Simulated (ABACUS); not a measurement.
Electronic-structure run of ZnO (part 1 of 2)

- system: ZnO (4 atoms in the cell)
- method: Kohn-Sham DFT of a periodic cell, r2SCAN, SG15 ONCV 1.2 PBE, no spin polarisation (ABACUS 3.10.1)

The structure derives from an entry of the Crystallography Open Database.

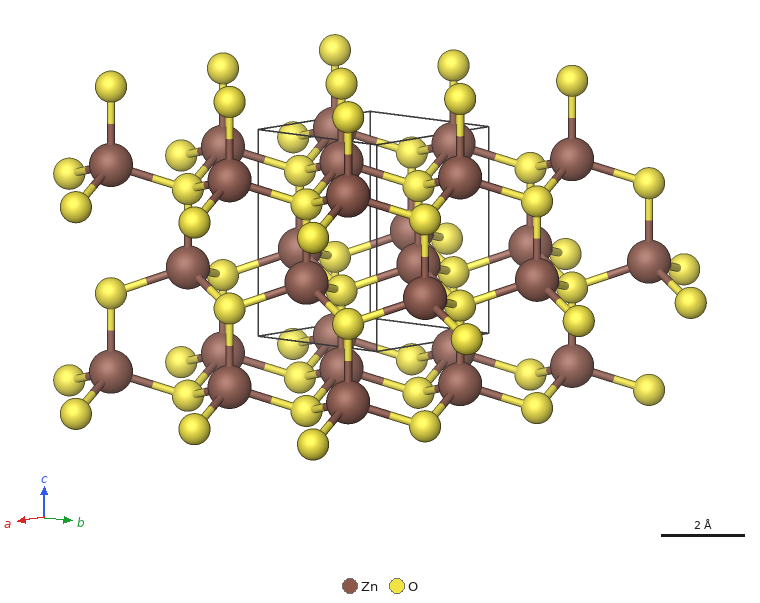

Fig. 1: The structure (ball-and-stick view of the cell of the calculation, repeated 3 × 3 × 1, seen at an oblique angle; bonded neighbours outside the cell are drawn too). Near neighbours in the crystal (not all of them lie inside the picture): Zn has 4 O at 1.97 to 1.98 Å; O has 4 Zn at 1.97 to 1.98 Å.

**Key numbers**

```tsv
quantity	value
outcome	converged
space group (tolerance 0.01 Å)	P6₃mc (186)
electrons treated	52
free energy	−11767.5910 eV
Fermi energy of the self-consistent step	10.294 eV
gap on the k-point mesh	1.27 eV
pressure	−0.65 GPa
largest force (length of the vector)	0.077 eV/Å
hardware	4 threads of AMD EPYC (Zen 3), 16 GiB of memory available, shared host
```

**Input file**
```python
"""ABACUS run from a structure file: ASE reads it, the script writes STRU, KPT and INPUT."""
import re
import subprocess
import spglib
from ase import Atoms
from ase.io import read
from ase.units import Bohr

atoms = read("ZnO.cif")
cell, frac, numbers = spglib.standardize_cell((atoms.cell[:], atoms.get_scaled_positions(), atoms.numbers), to_primitive=True, symprec=1e-4)
atoms = Atoms(numbers=numbers, cell=cell, scaled_positions=frac, pbc=True)  # the primitive cell
atoms = atoms[(-atoms.numbers).argsort(kind="stable")]  # ABACUS lists atoms element by element
pseudo = {'Zn': 'Zn_ONCV_PBE-1.2.upf', 'O': 'O_ONCV_PBE-1.2.upf'}
orbital = {}
magmoms = None
kmesh = [6, 6, 3]
params = {
    'suffix': 'ZnO',
    'calculation': 'scf',
    'basis_type': 'pw',
    'pseudo_dir': './',
    'symmetry': 1,
    'dft_functional': 'MGGA_X_R2SCAN+MGGA_C_R2SCAN',
    'ecutwfc': 97,
    'pseudo_rcut': 10,
    'nspin': 1,
    'nbands': 38,
    'ks_solver': 'dav',
    'smearing_method': 'fd',
    'smearing_sigma': 0.00367493,
    'scf_thr': 1e-08,
    'scf_nmax': 100,
    'mixing_type': 'broyden',
    'mixing_beta': 0.7,
    'cal_force': 1,
    'cal_stress': 1,
    'mixing_tau': 1,
    'out_chg': 1,
    'out_pot': 2,
    'out_elf': 1,
}

symbols = atoms.get_chemical_symbols()
elements = list(dict.fromkeys(symbols))
lines = ["ATOMIC_SPECIES"] + [f"{e} {atoms.get_masses()[symbols.index(e)]:.4f} {pseudo[e]}" for e in elements]
if orbital:
    lines += ["", "NUMERICAL_ORBITAL"] + [orbital[e] for e in elements]
lines += ["", "LATTICE_CONSTANT", f"{1 / Bohr:.10f}", "", "LATTICE_VECTORS"]
lines += [" ".join(f"{x:.10f}" for x in v) for v in atoms.cell]
lines += ["", "ATOMIC_POSITIONS", "Direct"]
for e in elements:
    lines += ["", e, "0.0", str(symbols.count(e))]
    for i, p in enumerate(atoms.get_scaled_positions(wrap=False)):
        if symbols[i] == e:
            mag = "" if magmoms is None else " mag " + " ".join(str(x) for x in (magmoms[i] if isinstance(magmoms[i], list) else [magmoms[i]]))
            lines.append(" ".join(f"{x:.10f}" for x in p) + " 1 1 1" + mag)
open("STRU", "w").write("\n".join(lines) + "\n")
open("KPT", "w").write("K_POINTS\n0\nGamma\n%d %d %d 0 0 0\n" % tuple(kmesh))
open("INPUT", "w").write("INPUT_PARAMETERS\n" + "".join(f"{k:<20s}{v}\n" for k, v in params.items()))

done = subprocess.run(['mpirun', '-np', '4', 'abacus'])
if done.returncode:
    raise SystemExit(done.returncode)
log = open("OUT.ZnO/running_scf.log").read()
print("final energy (eV):", re.findall(r"FINAL_ETOT_IS (\S+)", log))
```

**File ZnO.cif**
```
data_ZnO
_cell_length_a 3.24930800
_cell_length_b 3.24930800
_cell_length_c 5.20570900
_cell_angle_alpha 90.00000000
_cell_angle_beta 90.00000000
_cell_angle_gamma 120.00000000
_space_group_name_H-M_alt 'P6_3mc'
_space_group_name_Hall 'P 6c -2c'
_space_group_IT_number 186
loop_
_space_group_symop_operation_xyz
'x,y,z'
'x-y,x,z+1/2'
'-y,x-y,z'
'-x,-y,z+1/2'
'-x+y,-x,z'
'y,-x+y,z+1/2'
'y,x,z+1/2'
'x,x-y,z'
'x-y,-y,z+1/2'
'-y,-x,z'
'-x,-x+y,z+1/2'
'-x+y,y,z'
loop_
_atom_site_label
_atom_site_type_symbol
_atom_site_symmetry_multiplicity
_atom_site_Wyckoff_symbol
_atom_site_fract_x
_atom_site_fract_y
_atom_site_fract_z
_atom_site_occupancy
Zn1 Zn 2 b 0.6666666667 0.3333333333 0.0000000000 1
O1 O 2 b 0.3333333333 0.6666666667 0.8790100000 1
```

**File INPUT**
```
INPUT_PARAMETERS
suffix              ZnO
calculation         scf
basis_type          pw
pseudo_dir          ./
symmetry            1
dft_functional      MGGA_X_R2SCAN+MGGA_C_R2SCAN
ecutwfc             97
pseudo_rcut         10
nspin               1
nbands              38
ks_solver           dav
smearing_method     fd
smearing_sigma      0.00367493
scf_thr             1e-08
scf_nmax            100
mixing_type         broyden
mixing_beta         0.7
cal_force           1
cal_stress          1
mixing_tau          1
out_chg             1
out_pot             2
out_elf             1
```

**File STRU**
```
ATOMIC_SPECIES
Zn 65.3800 Zn_ONCV_PBE-1.2.upf
O 15.9990 O_ONCV_PBE-1.2.upf

LATTICE_CONSTANT
1.8897261258

LATTICE_VECTORS
3.2493080000 0.0000000000 0.0000000000
-1.6246540000 2.8139832727 0.0000000000
0.0000000000 0.0000000000 5.2057090000

ATOMIC_POSITIONS
Direct

Zn
0.0
2
0.6666666667 0.3333333333 0.0000000000 1 1 1
0.3333333333 0.6666666667 0.5000000000 1 1 1

O
0.0
2
0.3333333333 0.6666666667 0.8790100000 1 1 1
0.6666666667 0.3333333333 0.3790100000 1 1 1
```

**File KPT**
```
K_POINTS
0
Gamma
6 6 3 0 0 0
```

Launched with:
```bash
OMP_NUM_THREADS=1 python run_abacus.py > log
```

**The program's output**
```
ABACUS v3.10.1

               Atomic-orbital Based Ab-initio Computation at UStc

 ------------------------------------------------------------------------------------

 READING GENERAL INFORMATION
                           global_out_dir = OUT.ZnO/
                           global_in_card = INPUT
                               pseudo_dir = ./
                              orbital_dir =
                                    DSIZE = 4
                                    GSIZE = 1

 READING UNITCELL INFORMATION
                                    ntype = 2
                  lattice constant (Bohr) = 1.88973
              lattice constant (Angstrom) = 1

 READING ATOM TYPE 1
                               atom label = Zn
                      L=0, number of zeta = 1
                      L=1, number of zeta = 1
                      L=2, number of zeta = 1
             number of atom for this type = 2

 READING ATOM TYPE 2
                               atom label = O
                      L=0, number of zeta = 1
                      L=1, number of zeta = 1
                      L=2, number of zeta = 1
             number of atom for this type = 2

                        TOTAL ATOM NUMBER = 4
DIRECT COORDINATES
    atom                   x                   y                   z     mag                  vx                  vy                  vz
taud_Zn1            0.6666666667        0.3333333333        0.0000000000  0.0000        0.0000000000        0.0000000000        0.0000000000
taud_Zn2            0.3333333333        0.6666666667        0.5000000000  0.0000        0.0000000000        0.0000000000        0.0000000000
taud_O1            0.3333333333        0.6666666667        0.8790100000  0.0000        0.0000000000        0.0000000000        0.0000000000
taud_O2            0.6666666667        0.3333333333        0.3790100000  0.0000        0.0000000000        0.0000000000        0.0000000000

                          Volume (Bohr^3) = 321.21
                             Volume (A^3) = 47.5983

 Lattice vectors: (Cartesian coordinate: in unit of a_0)
             +3.24931                  +0                  +0
             -1.62465            +2.81398                  +0
                   +0                  +0            +5.20571
 Reciprocal vectors: (Cartesian coordinate: in unit of 2 pi/a_0)
            +0.307758           +0.177684                  -0
                   -0           +0.355368                  -0
                   +0                  -0           +0.192097
 The esolver type has been set to : ksdft_pw

                PAO radial cut off (Bohr) = 10

 Read in pseudopotential file is Zn_ONCV_PBE-1.2.upf
                     pseudopotential type = NC
          exchange-correlation functional = PBE
                 nonlocal core correction = 0
                        valence electrons = 20
                                     lmax = 2
                           number of zeta = 0
                     number of projectors = 6
                           L of projector = 0
                           L of projector = 0
                           L of projector = 1
                           L of projector = 1
                           L of projector = 2
                           L of projector = 2
 XC functional updated to : MGGA_X_R2SCAN+MGGA_C_R2SCAN
          exchange-correlation functional = MGGA_X_R2SCAN+MGGA_C_R2SCAN
                PAO radial cut off (Bohr) = 10

 Read in pseudopotential file is O_ONCV_PBE-1.2.upf
                     pseudopotential type = NC
          exchange-correlation functional = PBE
                 nonlocal core correction = 0
                        valence electrons = 6
                                     lmax = 1
                           number of zeta = 0
                     number of projectors = 4
                           L of projector = 0
                           L of projector = 0
                           L of projector = 1
                           L of projector = 1
 XC functional updated to : MGGA_X_R2SCAN+MGGA_C_R2SCAN
          exchange-correlation functional = MGGA_X_R2SCAN+MGGA_C_R2SCAN
     initial pseudo atomic orbital number = 0

 SETUP THE ELECTRONS NUMBER
            electron number of element Zn = 20
      total electron number of element Zn = 40
             electron number of element O = 6
       total electron number of element O = 12
            AUTOSET number of electrons:  = 52
                           occupied bands = 26
                                   NBANDS = 38
                                   NLOCAL = 36

%%%%%%%%%%%%%%%%%%%%%%%%%%%%%%%%%%%%%%%%%%%%%%%%%%%%%%%%%%%%%%%%%%%%%%%%%%%%%%%%%%%%%%%%%%%%%%%%%%%%%%%%%%
 Warning: the number of valence electrons in pseudopotential > 12 for Zn: [Ar] 3d10 4s2
 Pseudopotentials with additional electrons can yield (more) accurate outcomes, but may be less efficient.
 If you're confident that your chosen pseudopotential is appropriate, you can safely ignore this warning.
%%%%%%%%%%%%%%%%%%%%%%%%%%%%%%%%%%%%%%%%%%%%%%%%%%%%%%%%%%%%%%%%%%%%%%%%%%%%%%%%%%%%%%%%%%%%%%%%%%%%%%%%%%

 SETUP THE PLANE WAVE BASIS
 energy cutoff for charge/potential (unit:Ry) = 388
            fft grid for charge/potential = [ 40, 40, 64 ]
                        fft grid division = [ 1, 1, 1 ]
        big fft grid for charge/potential = [ 40, 40, 64 ]
                                     nbxx = 25600
                                     nrxx = 25600

 SETUP PLANE WAVES FOR CHARGE/POTENTIAL
                    number of plane waves = 41563
                         number of sticks = 1015

 PARALLEL PW FOR CHARGE/POTENTIAL
     PROC   COLUMNS(POT)             PW
        1            253          10391
        2            253          10391
        3            254          10390
        4            255          10391
 --------------- sum -------------------
        4           1015          41563
                            number of |g| = 1792
                                  max |g| = 35.0699
                                  min |g| = 0.37886

----------- Double Check Mixing Parameters Begin ------------
mixing_type: broyden
mixing_beta: 0.7
mixing_gg0: 1
mixing_gg0_min: 0.1
mixing_ndim: 8
----------- Double Check Mixing Parameters End ------------

 LATTICE VECTORS: (CARTESIAN COORDINATE: IN UNIT OF A0)
             +3.24931                  +0                  +0
             -1.62465            +2.81398                  +0
                   +0                  +0            +5.20571
                       right hand lattice = 1
                                   NORM_A = 3.24931
                                   NORM_B = 3.24931
                                   NORM_C = 5.20571
                           ALPHA (DEGREE) = 90
                           BETA  (DEGREE) = 90
                           GAMMA (DEGREE) = 120

 The lattice vectors have been changed (STRU_SIMPLE.cif)

(for optimal symmetric configuration:)
                             BRAVAIS TYPE = 4
                     BRAVAIS LATTICE NAME = 04. Hexagonal cell
                                    ibrav = 4
                                    IBRAV = 4
                                  BRAVAIS = HEXAGONAL CELL
                       LATTICE CONSTANT A = 3.24931
                                C/A RATIO = 1.6021
Original cell was already a primitive cell.
                        ROTATION MATRICES = 24
              PURE POINT GROUP OPERATIONS = 6
                   SPACE GROUP OPERATIONS = 12
                                       C2 = 0
                                       C3 = 2
                                       C4 = 0
                                       C6 = 0
                                       S1 = 3
                                       S3 = 0
                                       S4 = 0
                                       S6 = 0
                              POINT GROUP = C_3v
                                       C2 = 1
                                       C3 = 2
                                       C4 = 0
                                       C6 = 2
                                       S1 = 6
                                       S3 = 0
                                       S4 = 0
                                       S6 = 0
               POINT GROUP IN SPACE GROUP = C_6v

 SETUP K-POINTS
                                    nspin = 1
                   Input type of k points = Monkhorst-Pack(Gamma)
                                   nkstot = 108
                       right hand lattice = 1
(for reciprocal lattice: )
                             BRAVAIS TYPE = 4
                     BRAVAIS LATTICE NAME = 04. Hexagonal cell
                                    ibrav = 4
                       right hand lattice = 1
(for k-lattice: )
                             BRAVAIS TYPE = 4
                     BRAVAIS LATTICE NAME = 04. Hexagonal cell
                                    ibrav = 4
                       right hand lattice = 1
                        ROTATION MATRICES = 24
                               nkstot_ibz = 14
K-POINTS REDUCTION ACCORDING TO SYMMETRY
     IBZ    DIRECT_X    DIRECT_Y    DIRECT_Z  WEIGHT  ibz2bz
       1  0.00000000  0.00000000  0.00000000  0.0093       0
       2 -0.16666667  0.16666667  0.00000000  0.0556       1
       3 -0.33333333  0.33333333  0.00000000  0.0556       2
       4  0.50000000  0.50000000  0.00000000  0.0278       3
       5 -0.16666667  0.33333333  0.00000000  0.0556       7
       6  0.50000000  0.33333333  0.00000000  0.1111       8
       7  0.33333333  0.33333333  0.00000000  0.0185      14
       8  0.00000000  0.00000000  0.33333333  0.0185      36
       9 -0.16666667  0.16666667  0.33333333  0.1111      37
      10 -0.33333333  0.33333333  0.33333333  0.1111      38
      11  0.50000000  0.50000000  0.33333333  0.0556      39
      12 -0.16666667  0.33333333  0.33333333  0.1111      43
      13  0.50000000  0.33333333  0.33333333  0.2222      44
      14  0.33333333  0.33333333  0.33333333  0.0370      50

                               nkstot now = 14
[... K-POINTS DIRECT COORDINATES: 14 rows ...]

           k-point number in this process = 14
       minimum distributed K point number = 14
[... stars of the k points ...]

[... K-POINTS CARTESIAN COORDINATES: 14 rows ...]

[... K-POINTS DIRECT COORDINATES: 14 rows ...]

 SETUP PLANE WAVES FOR WAVE FUNCTIONS
     energy cutoff for wavefunc (unit:Ry) = 97
              fft grid for wave functions = [ 40, 40, 64 ]
                    number of plane waves = 6995
                         number of sticks = 313

 PARALLEL PW FOR WAVE FUNCTIONS
     PROC   COLUMNS(POT)             PW
        1             78           1748
        2             78           1748
        3             78           1750
        4             79           1749
 --------------- sum -------------------
        4            313           6995

 SETUP NONLOCAL PSEUDOPOTENTIALS IN PLANE WAVE BASIS
 Zn non-local projectors:
 projector 1 L=0
 projector 2 L=0
 projector 3 L=1
 projector 4 L=1
 projector 5 L=2
 projector 6 L=2
 O non-local projectors:
 projector 1 L=0
 projector 2 L=0
 projector 3 L=1
 projector 4 L=1
      TOTAL NUMBER OF NONLOCAL PROJECTORS = 52

 Init Non-Local PseudoPotential table :
 Init Non-Local-Pseudopotential done.

                                     npwx = 1330

 -------------------------------------------
 SELF-CONSISTENT
 -------------------------------------------
                                 init_chg = atomic

 PW ALGORITHM --------------- ION=   1  ELEC=   1--------------------------------

 Density error is 0.724418333628
                          Error Threshold = 0.01
----------------------------------------------------------
     Energy           Rydberg                 eV
----------------------------------------------------------
 E_KohnSham     -864.5022005026      -11762.1558603739
 E_Harris       -865.6151070298      -11777.2977304855
 E_Fermi        0.6469019240         8.8015522139
----------------------------------------------------------

 PW ALGORITHM --------------- ION=   1  ELEC=   2--------------------------------

 Density error is 0.396800206637
                          Error Threshold = 0.00139311218005
----------------------------------------------------------
     Energy           Rydberg                 eV
----------------------------------------------------------
 E_KohnSham     -864.7693310022      -11765.7903572782
 E_Harris       -861.1345946418      -11716.3372320489
 E_Fermi        0.8023006358         10.9158601561
```
